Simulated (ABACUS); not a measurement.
# Run report: PbS, band-structure run

PbS (2 atoms in the cell), computed with Kohn-Sham DFT of a periodic cell, MS2, SG15 ONCV 1.2 PBE, no spin polarisation (ABACUS 3.10.1).

The structure derives from an entry of the Crystallography Open Database. It belongs to a series of runs on one base structure; here: bands on the converged density.

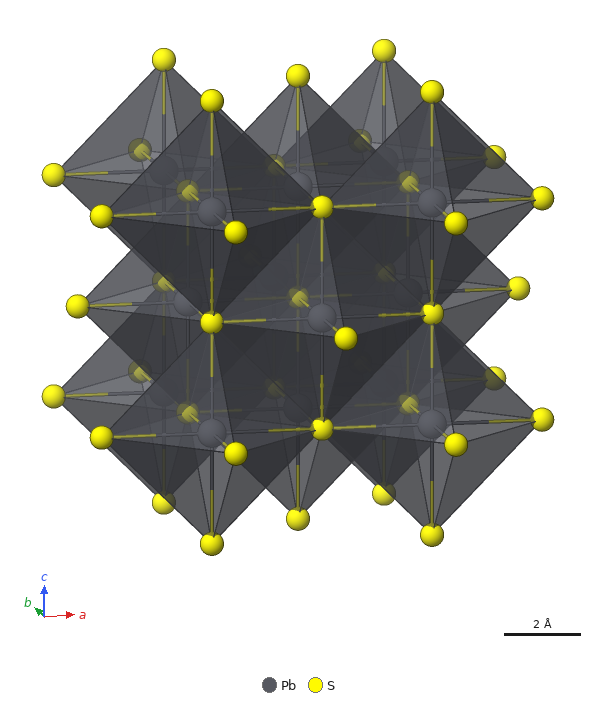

**Figure 1.** The structure as given in the input (polyhedral view of the cell 4 times as large as that of the calculation, set on its symmetry axes, seen at an oblique angle; polyhedra are completed across the faces of the cell).

Results in brief

| quantity | value |
| --- | --- |
| outcome | converged |
| space group (tolerance 0.01 Å) | Fm-3m (225) |
| electrons treated | 20 |
| Fermi energy of the self-consistent step | 11.327 eV |
| gap on the band path | 0.59 eV |
| hardware | 4 threads of AMD EPYC (Zen 4), 16 GiB of memory available, shared host |
| wall time | 31 s (CPU time 2 min) |
| peak memory | 0.48 GiB |

Notes

Spin–orbit coupling is left out, which matters for Pb.

Input
```
INPUT_PARAMETERS
suffix              PbS
calculation         nscf
basis_type          pw
pseudo_dir          ./
symmetry            -1
dft_functional      MGGA_X_MS2+GGA_C_REGTPSS
ecutwfc             73.0
pseudo_rcut         10
nspin               1
nbands              20
ks_solver           dav
smearing_method     fd
smearing_sigma      0.00367493
scf_thr             1e-08
scf_nmax            100
mixing_type         broyden
mixing_beta         0.7
mixing_tau          1
init_chg            file
pw_diag_thr         1e-07
out_band            1
kpar                4
```

File STRU
```
ATOMIC_SPECIES
Pb 207.2000 Pb_ONCV_PBE-1.2.upf
S 32.0600 S_ONCV_PBE-1.2.upf

LATTICE_CONSTANT
7.9258966301

LATTICE_VECTORS
0.0000000000 0.7071067812 0.7071067812
0.7071067812 0.0000000000 0.7071067812
0.7071067812 0.7071067812 0.0000000000

ATOMIC_POSITIONS
Cartesian

Pb
0.0
1
0.0000000000 0.0000000000 0.0000000000 1 1 1

S
0.0
1
0.7071067812 0.7071067812 0.7071067812 1 1 1
```

File KPT
```
K_POINTS
12
Line
0.00000000 0.00000000 0.00000000 10 // G
0.50000000 0.00000000 0.50000000 10 // X
0.50000000 0.25000000 0.75000000 10 // W
0.37500000 0.37500000 0.75000000 10 // K
0.00000000 0.00000000 0.00000000 10 // G
0.50000000 0.50000000 0.50000000 10 // L
0.62500000 0.25000000 0.62500000 10 // U
0.50000000 0.25000000 0.75000000 10 // W
0.50000000 0.50000000 0.50000000 10 // L
0.37500000 0.37500000 0.75000000 1 // K
0.62500000 0.25000000 0.62500000 10 // U
0.50000000 0.00000000 0.50000000 1 // X
```

Run as:
```bash
OMP_NUM_THREADS=1 mpirun -np 4 abacus > log
```

Output
```
ABACUS v3.10.1

               Atomic-orbital Based Ab-initio Computation at UStc

 ------------------------------------------------------------------------------------

 READING GENERAL INFORMATION
                           global_out_dir = OUT.PbS/
                           global_in_card = INPUT
                               pseudo_dir = ./
                              orbital_dir =
                                    DSIZE = 4
                                    GSIZE = 1

 READING UNITCELL INFORMATION
                                    ntype = 2
                  lattice constant (Bohr) = 7.9259
              lattice constant (Angstrom) = 4.1942

 READING ATOM TYPE 1
                               atom label = Pb
                      L=0, number of zeta = 1
                      L=1, number of zeta = 1
                      L=2, number of zeta = 1
             number of atom for this type = 1

 READING ATOM TYPE 2
                               atom label = S
                      L=0, number of zeta = 1
                      L=1, number of zeta = 1
                      L=2, number of zeta = 1
             number of atom for this type = 1

                        TOTAL ATOM NUMBER = 2
CARTESIAN COORDINATES ( UNIT =       7.925896630100 Bohr ).
    atom                   x                   y                   z     mag                  vx                  vy                  vz
tauc_Pb1            0.0000000000        0.0000000000        0.0000000000  0.0000        0.0000000000        0.0000000000        0.0000000000
tauc_S1            0.7071067812        0.7071067812        0.7071067812  0.0000        0.0000000000        0.0000000000        0.0000000000

                          Volume (Bohr^3) = 352.071
                             Volume (A^3) = 52.1715

 Lattice vectors: (Cartesian coordinate: in unit of a_0)
                   +0           +0.707107           +0.707107
            +0.707107                  +0           +0.707107
            +0.707107           +0.707107                  +0
 Reciprocal vectors: (Cartesian coordinate: in unit of 2 pi/a_0)
            -0.707107           +0.707107           +0.707107
            +0.707107           -0.707107           +0.707107
            +0.707107           +0.707107           -0.707107
 The esolver type has been set to : ksdft_pw

                PAO radial cut off (Bohr) = 10

 Read in pseudopotential file is Pb_ONCV_PBE-1.2.upf
                     pseudopotential type = NC
          exchange-correlation functional = PBE
                 nonlocal core correction = 0
                        valence electrons = 14
                                     lmax = 3
                           number of zeta = 0
                     number of projectors = 8
                           L of projector = 0
                           L of projector = 0
                           L of projector = 1
                           L of projector = 1
                           L of projector = 2
                           L of projector = 2
                           L of projector = 3
                           L of projector = 3
 XC functional updated to : MGGA_X_MS2+GGA_C_REGTPSS
          exchange-correlation functional = MGGA_X_MS2+GGA_C_REGTPSS
                PAO radial cut off (Bohr) = 10

 Read in pseudopotential file is S_ONCV_PBE-1.2.upf
                     pseudopotential type = NC
          exchange-correlation functional = PBE
                 nonlocal core correction = 0
                        valence electrons = 6
                                     lmax = 1
                           number of zeta = 0
                     number of projectors = 4
                           L of projector = 0
                           L of projector = 0
                           L of projector = 1
                           L of projector = 1
 XC functional updated to : MGGA_X_MS2+GGA_C_REGTPSS
          exchange-correlation functional = MGGA_X_MS2+GGA_C_REGTPSS
     initial pseudo atomic orbital number = 0

 SETUP THE ELECTRONS NUMBER
            electron number of element Pb = 14
      total electron number of element Pb = 14
             electron number of element S = 6
       total electron number of element S = 6
            AUTOSET number of electrons:  = 20
                           occupied bands = 10
                                   NBANDS = 20
                                   NLOCAL = 18

%%%%%%%%%%%%%%%%%%%%%%%%%%%%%%%%%%%%%%%%%%%%%%%%%%%%%%%%%%%%%%%%%%%%%%%%%%%%%%%%%%%%%%%%%%%%%%%%%%%%%%%%%%
 Warning: the number of valence electrons in pseudopotential > 4 for Pb: [Xe] 4f14 5d10 6s2 6p2
 Pseudopotentials with additional electrons can yield (more) accurate outcomes, but may be less efficient.
 If you're confident that your chosen pseudopotential is appropriate, you can safely ignore this warning.
%%%%%%%%%%%%%%%%%%%%%%%%%%%%%%%%%%%%%%%%%%%%%%%%%%%%%%%%%%%%%%%%%%%%%%%%%%%%%%%%%%%%%%%%%%%%%%%%%%%%%%%%%%

 SETUP THE PLANE WAVE BASIS
 energy cutoff for charge/potential (unit:Ry) = 292
            fft grid for charge/potential = [ 45, 45, 45 ]
                        fft grid division = [ 1, 1, 1 ]
        big fft grid for charge/potential = [ 45, 45, 45 ]
                                     nbxx = 91125
                                     nrxx = 91125

 SETUP PLANE WAVES FOR CHARGE/POTENTIAL
                    number of plane waves = 29627
                         number of sticks = 1261

 PARALLEL PW FOR CHARGE/POTENTIAL
     PROC   COLUMNS(POT)             PW
        1           1261          29627
 --------------- sum -------------------
        1           1261          29627
                            number of |g| = 312
                                  max |g| = 464
                                  min |g| = 0

----------- Double Check Mixing Parameters Begin ------------
mixing_type: broyden
mixing_beta: 0.7
mixing_gg0: 1
mixing_gg0_min: 0.1
mixing_ndim: 8
----------- Double Check Mixing Parameters End ------------

 SETUP K-POINTS
                                    nspin = 1
                                   nkstot = 102
K-POINTS DIRECT COORDINATES
 KPOINTS    DIRECT_X    DIRECT_Y    DIRECT_Z  WEIGHT
       1  0.00000000  0.00000000  0.00000000  1.0000
       2  0.05000000  0.00000000  0.05000000  1.0000
       3  0.10000000  0.00000000  0.10000000  1.0000
       4  0.15000000  0.00000000  0.15000000  1.0000
       5  0.20000000  0.00000000  0.20000000  1.0000
       6  0.25000000  0.00000000  0.25000000  1.0000
       7  0.30000000  0.00000000  0.30000000  1.0000
       8  0.35000000  0.00000000  0.35000000  1.0000
       9  0.40000000  0.00000000  0.40000000  1.0000
      10  0.45000000  0.00000000  0.45000000  1.0000
      11  0.50000000  0.00000000  0.50000000  1.0000
      12  0.50000000  0.02500000  0.52500000  1.0000
      13  0.50000000  0.05000000  0.55000000  1.0000
      14  0.50000000  0.07500000  0.57500000  1.0000
      15  0.50000000  0.10000000  0.60000000  1.0000
      16  0.50000000  0.12500000  0.62500000  1.0000
      17  0.50000000  0.15000000  0.65000000  1.0000
      18  0.50000000  0.17500000  0.67500000  1.0000
      19  0.50000000  0.20000000  0.70000000  1.0000
      20  0.50000000  0.22500000  0.72500000  1.0000
      21  0.50000000  0.25000000  0.75000000  1.0000
      22  0.48750000  0.26250000  0.75000000  1.0000
      23  0.47500000  0.27500000  0.75000000  1.0000
      24  0.46250000  0.28750000  0.75000000  1.0000
      25  0.45000000  0.30000000  0.75000000  1.0000
      26  0.43750000  0.31250000  0.75000000  1.0000
      27  0.42500000  0.32500000  0.75000000  1.0000
      28  0.41250000  0.33750000  0.75000000  1.0000
      29  0.40000000  0.35000000  0.75000000  1.0000
      30  0.38750000  0.36250000  0.75000000  1.0000
[... 72 further k points ...]

           k-point number in this process = 26
       minimum distributed K point number = 25

[... K-POINTS CARTESIAN COORDINATES: 26 rows ...]

[... K-POINTS DIRECT COORDINATES: 26 rows ...]

 SETUP PLANE WAVES FOR WAVE FUNCTIONS
     energy cutoff for wavefunc (unit:Ry) = 73
              fft grid for wave functions = [ 45, 45, 45 ]
                    number of plane waves = 4621
                         number of sticks = 367

 PARALLEL PW FOR WAVE FUNCTIONS
     PROC   COLUMNS(POT)             PW
        1            367           4621
 --------------- sum -------------------
        1            367           4621

 SETUP NONLOCAL PSEUDOPOTENTIALS IN PLANE WAVE BASIS
 Pb non-local projectors:
 projector 1 L=0
 projector 2 L=0
 projector 3 L=1
 projector 4 L=1
 projector 5 L=2
 projector 6 L=2
 projector 7 L=3
 projector 8 L=3
 S non-local projectors:
 projector 1 L=0
 projector 2 L=0
 projector 3 L=1
 projector 4 L=1
      TOTAL NUMBER OF NONLOCAL PROJECTORS = 40

 Init Non-Local PseudoPotential table :
 Init Non-Local-Pseudopotential done.

                                     npwx = 3727

 -------------------------------------------
 NONSELF-CONSISTENT
 -------------------------------------------
                                 init_chg = file
 try to read charge from file
 Read in the charge density: OUT.PbS//PbS-CHARGE-DENSITY.restart
 try to read kinetic energy density from file
 Read in the kinetic energy density: OUT.PbS//PbS-TAU-DENSITY.restart

 PW ALGORITHM --------------- ION=   1  ELEC=   1--------------------------------
 k(1/102) Iter steps (avg)=11 threshold=1e-07
 k(2/102) Iter steps (avg)=11 threshold=1e-07
 k(3/102) Iter steps (avg)=12 threshold=1e-07
 k(4/102) Iter steps (avg)=13 threshold=1e-07
 k(5/102) Iter steps (avg)=15 threshold=1e-07
 k(6/102) Iter steps (avg)=19 threshold=1e-07
 k(7/102) Iter steps (avg)=22 threshold=1e-07
 k(8/102) Iter steps (avg)=22 threshold=1e-07
 k(9/102) Iter steps (avg)=22 threshold=1e-07
 k(10/102) Iter steps (avg)=18 threshold=1e-07
 k(11/102) Iter steps (avg)=17 threshold=1e-07
 k(12/102) Iter steps (avg)=20 threshold=1e-07
 k(13/102) Iter steps (avg)=20 threshold=1e-07
 k(14/102) Iter steps (avg)=22 threshold=1e-07
 k(15/102) Iter steps (avg)=21 threshold=1e-07
 k(16/102) Iter steps (avg)=22 threshold=1e-07
 k(17/102) Iter steps (avg)=25 threshold=1e-07
 k(18/102) Iter steps (avg)=19 threshold=1e-07
 k(19/102) Iter steps (avg)=17 threshold=1e-07
 k(20/102) Iter steps (avg)=18 threshold=1e-07
 k(21/102) Iter steps (avg)=17 threshold=1e-07
 k(22/102) Iter steps (avg)=17 threshold=1e-07
 k(23/102) Iter steps (avg)=17 threshold=1e-07
 k(24/102) Iter steps (avg)=20 threshold=1e-07
 k(25/102) Iter steps (avg)=21 threshold=1e-07
 k(26/102) Iter steps (avg)=25 threshold=1e-07
[... levels at 26 k points of this process ...]

 Density error is 0.00000000000
                          Error Threshold = 1.00000000000e-07
----------------------------------------------------------
     Energy           Rydberg                 eV
----------------------------------------------------------
 E_KohnSham     -131.6097788900      -1790.6429054242
 E_KS(sigma->0) -131.6097755800      -1790.6428603897
 E_Harris       -131.6097788900      -1790.6429054242
 E_band         -0.6330403591        -8.6129559483
 E_one_elec     -28.4370090848       -386.9053576309
 E_Hartree      24.6289269223        335.0937417695
 E_xc           -16.5720460749       -225.4742541376
 E_Ewald        -111.2296440327      -1513.3569453562
 E_entropy(-TS) -0.0000066199        -0.0000900690
 E_descf        0.0000000000         0.0000000000
 E_exx          0.0000000000         0.0000000000
 E_Fermi        0.8277467843         11.2620727674
----------------------------------------------------------

 charge density convergence is achieved
 final etot is -1790.6429054 eV
 EFERMI = 11.262072767 eV

 STATE ENERGY(eV) AND OCCUPATIONS    NSPIN == 1
 1/26 kpoint (Cartesian) = 0.0000 0.0000 0.0000 (3719 pws)
       1       -5.65566      0.0196078
       2       -5.65566      0.0196078
       3       -5.65566      0.0196078
       4       -5.64018      0.0196078
       5       -5.64018      0.0196078
       6       -4.01437      0.0196078
       7        4.74454      0.0196078
       8        8.57760      0.0196078
       9        8.57760      0.0196078
      10        8.57760      0.0196078
      11        16.2044    2.31203e-45
      12        16.2044    2.31203e-45
      13        16.2044    2.31203e-45
      14        18.2901    1.76787e-63
      15        18.2901    1.76787e-63
      16        18.2901    1.76787e-63
      17        19.9527    6.40644e-78
      18        20.9300    2.07806e-86
      19        21.1116    5.50092e-88
      20        21.1116    5.50090e-88

 2/26 kpoint (Cartesian) = 0.0000 0.070711 0.0000 (3719 pws)
       1       -5.65634      0.0196078
       2       -5.65417      0.0196078
       3       -5.65417      0.0196078
       4       -5.64272      0.0196078
       5       -5.63951      0.0196078
       6       -3.98753      0.0196078
       7        4.62660      0.0196078
       8        8.54243      0.0196078
       9        8.54243      0.0196078
      10        8.76292      0.0196078
      11        15.7051    5.02478e-41
      12        16.1382    8.68016e-45
      13        16.1382    8.68015e-45
      14        18.0224    3.73993e-61
      15        18.4991    2.70905e-65
      16        18.4991    2.70905e-65
      17        20.3025    5.87007e-81
      18        21.0201    3.43217e-87
      19        21.1421    2.98645e-88
      20        21.6578        0.00000

 3/26 kpoint (Cartesian) = 0.0000 0.14142 0.0000 (3727 pws)
       1       -5.65830      0.0196078
       2       -5.65234      0.0196078
       3       -5.64980      0.0196078
       4       -5.64980      0.0196078
       5       -5.63755      0.0196078
       6       -3.90553      0.0196078
       7        4.34111      0.0196078
       8        8.44084      0.0196078
       9        8.44084      0.0196078
      10        9.21936      0.0196078
      11        14.6702    4.89201e-32
      12        16.0181    9.60119e-44
      13        16.0181    9.60119e-44
      14        17.5171    9.16496e-57
      15        19.0410    5.31382e-70
      16        19.0410    5.31381e-70
      17        21.0535    1.75954e-87
      18        21.1319    3.66227e-88
      19        21.2337    4.78927e-89
      20        23.0179        0.00000

 4/26 kpoint (Cartesian) = 0.0000 0.21213 0.0000 (3691 pws)
       1       -5.67322      0.0196078
       2       -5.66135      0.0196078
       3       -5.64290      0.0196078
       4       -5.64290      0.0196078
       5       -5.63451      0.0196078
       6       -3.76596      0.0196078
       7        4.00484      0.0196078
       8        8.28425      0.0196078
       9        8.28425      0.0196078
      10        9.69168      0.0196078
      11        13.6874    1.68353e-23
      12        15.9483    3.87436e-43
      13        15.9483    3.87436e-43
      14        17.0046    2.58945e-52
      15        19.7924    1.58172e-76
      16        19.7924    1.58172e-76
      17        21.3108        0.00000
      18        21.3864        0.00000
      19        21.9741        0.00000
      20        24.6785        0.00000

 5/26 kpoint (Cartesian) = 0.0000 0.28284 0.0000 (3691 pws)
       1       -5.70799      0.0196078
       2       -5.66520      0.0196078
       3       -5.63404      0.0196078
       4       -5.63404      0.0196078
       5       -5.63068      0.0196078
       6       -3.57016      0.0196078
       7        3.69715      0.0196078
       8        8.09029      0.0196078
       9        8.09029      0.0196078
      10        9.74117      0.0196078
      11        13.2713    6.92555e-20
      12        15.9712    2.45259e-43
      13        15.9712    2.45259e-43
      14        16.5419    2.70861e-48
      15        20.6775    3.24347e-84
      16        20.6775    3.24346e-84
      17        21.5686        0.00000
      18        21.6001        0.00000
      19        23.0051        0.00000
      20        26.4104        0.00000

 6/26 kpoint (Cartesian) = 0.0000 0.35355 0.0000 (3727 pws)
       1       -5.75509      0.0196078
       2       -5.66947      0.0196078
       3       -5.62643      0.0196078
       4       -5.62402      0.0196078
       5       -5.62402      0.0196078
       6       -3.32727      0.0196078
       7        3.46093      0.0196078
       8        7.88019      0.0196078
       9        7.88019      0.0196078
      10        9.11803      0.0196078
      11        13.6715    2.31393e-23
      12        16.0872    2.40876e-44
      13        16.0872    2.40876e-44
      14        16.1445    7.66352e-45
      15        21.6474        0.00000
      16        21.6474        0.00000
      17        21.8738        0.00000
      18        21.9163        0.00000
      19        24.1274        0.00000
      20        27.6334        0.00000

[... levels at 20 further k points ...]

 --------------------------------------------
 !FINAL_ETOT_IS -1790.642905424222 eV
 --------------------------------------------

 Output bands in file: OUT.PbS/BANDS_1.dat
```

Standard output
```
ABACUS v3.10.1

               Atomic-orbital Based Ab-initio Computation at UStc

 dft_functional readin is: MGGA_X_MS2+GGA_C_REGTPSS
 dft_functional in pseudopot file is: PBE
 Please make sure this is what you need
 dft_functional readin is: MGGA_X_MS2+GGA_C_REGTPSS
 dft_functional in pseudopot file is: PBE
 Please make sure this is what you need

%%%%%%%%%%%%%%%%%%%%%%%%%%%%%%%%%%%%%%%%%%%%%%%%%%%%%%%%%%%%%%%%%%%%%%%%%%%%%%%%%%%%%%%%%%%%%%%%%%%%%%%%%
 Warning: the number of valence electrons in pseudopotential > 4 for Pb: [Xe] 4f14 5d10 6s2 6p2
 Pseudopotentials with additional electrons can yield (more) accurate outcomes, but may be less efficient.
 If you're confident that your chosen pseudopotential is appropriate, you can safely ignore this warning.
%%%%%%%%%%%%%%%%%%%%%%%%%%%%%%%%%%%%%%%%%%%%%%%%%%%%%%%%%%%%%%%%%%%%%%%%%%%%%%%%%%%%%%%%%%%%%%%%%%%%%%%%%

 UNIFORM GRID DIM        : 45 * 45 * 45
 UNIFORM GRID DIM(BIG)   : 45 * 45 * 45
func,idMGGA_X_MS2 223
func,idGGA_C_REGTPSS 83
 ---------------------------------------------------------
 ---------------------------------------------------------
 SPIN    KPOINTS         PROCESSORS  THREADS
 1       102             4           4
 ---------------------------------------------------------
 Use plane wave basis
 ---------------------------------------------------------
 ELEMENT NATOM       XC
 Pb      1
 S       1
 ---------------------------------------------------------
 Initial plane wave basis and FFT box
 ---------------------------------------------------------
 -------------------------------------------
 NONSELF-CONSISTENT :
 -------------------------------------------
 START CHARGE      : file
 ITER       ETOT/eV          EDIFF/eV         DRHO         DKIN     TIME/s
 DA1     -1.79064291e+03   0.00000000e+00   0.0000e+00   0.0000e+00  30.11
```
